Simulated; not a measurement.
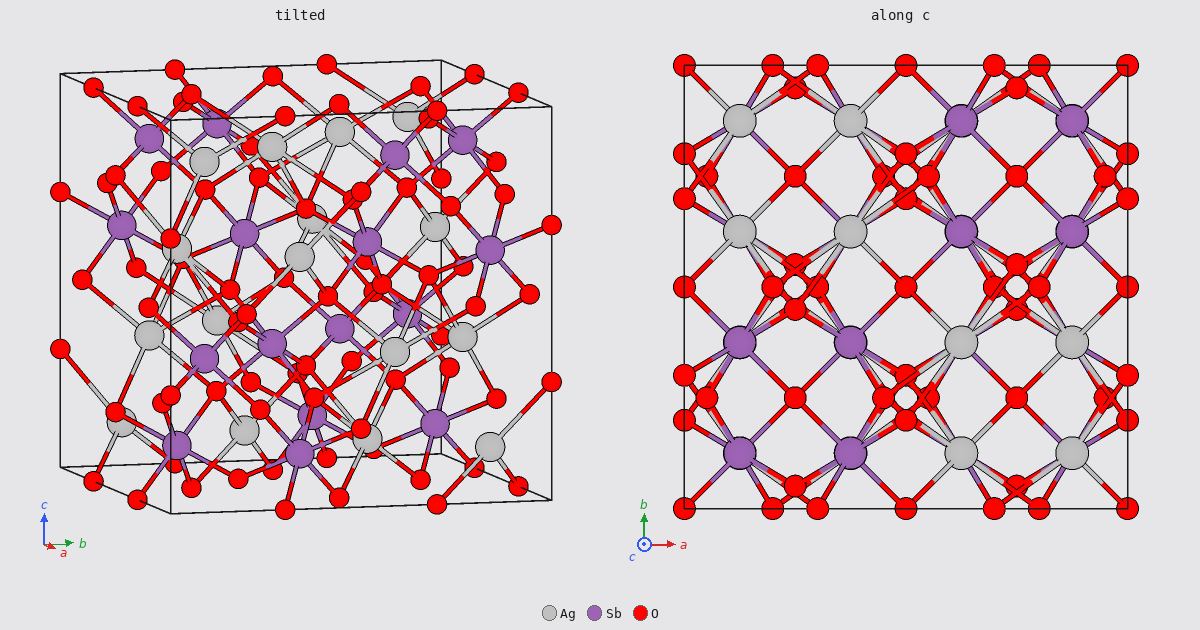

The crystal in a ball-and-stick representation, seen slightly off an axis and along the c axis. One conventional unit cell is framed, with atoms on its boundary repeated.

AgSbO3, space group Fd-3m (No. 227), a = 10.285 Å, b = 10.285 Å, c = 10.285 Å, α = 90.00°, β = 90.00°, γ = 90.00°. The cell started as a structure listed in the Materials Project. Earlier steps of the study may have refined or changed the cell and positions. It went into a calculation with the program.

This one geometry was computed with an electronic-structure code (DFT, plane waves, PAW) at five levels of theory: r2SCAN, PBE0, HSE06, PBE and PBE with spin-orbit coupling. It was relaxed beforehand with r2SCAN.

Which level gives the highest pressure at this volume, and what does that say about its equilibrium volume?

Highest: PBE (6.7 GPa) and PBE with spin-orbit coupling (6.6 GPa), which points to the largest equilibrium volume. Lowest, with the smallest volume: r2SCAN (0.0 GPa), PBE0 (-0.4 GPa) and HSE06 (-0.2 GPa). Levels within 0.5 GPa of each other can't be told apart.

How does the band gap change with the level of theory?

PBE with spin-orbit coupling: a gap of 0.30 eV, direct; PBE: a gap of 0.42 eV, direct; r2SCAN: a gap of 0.95 eV, direct; HSE06: a gap of 2.11 eV, indirect; PBE0: a gap of 2.82 eV, indirect.

Collect the results in a table.

| level | cutoff (eV) | k-mesh of the run's cell | gap (eV) | pressure (GPa) |
| --- | --- | --- | --- | --- |
| r2SCAN | 500 | 4×4×4 | 0.95 | 0.0 |
| PBE0 | 420 | 4×4×4 | 2.82 | -0.4 |
| HSE06 | 420 | 4×4×4 | 2.11 | -0.2 |
| PBE | 420 | 4×4×4 | 0.42 | 6.7 |
| PBE with spin-orbit coupling | 420 | 4×4×4 | 0.30 | 6.6 |

Gaps are taken on the k-mesh, the band path or extra points of each run.

Run times: 5 timed runs behind this (inputs of 20 atoms) took 19 s to 4.6 min of wall time each (median 23 s), on one NVIDIA H100 GPU, with 2 threads of AMD EPYC 7R13 (Zen 3). Among them: r2SCAN single point, 19 s; PBE band structure, 23 s; HSE06 single point, 4.3 min; PBE0 single point, 4.6 min. This isn't a like-for-like benchmark. The hosts were shared with other jobs. The program was a development build.
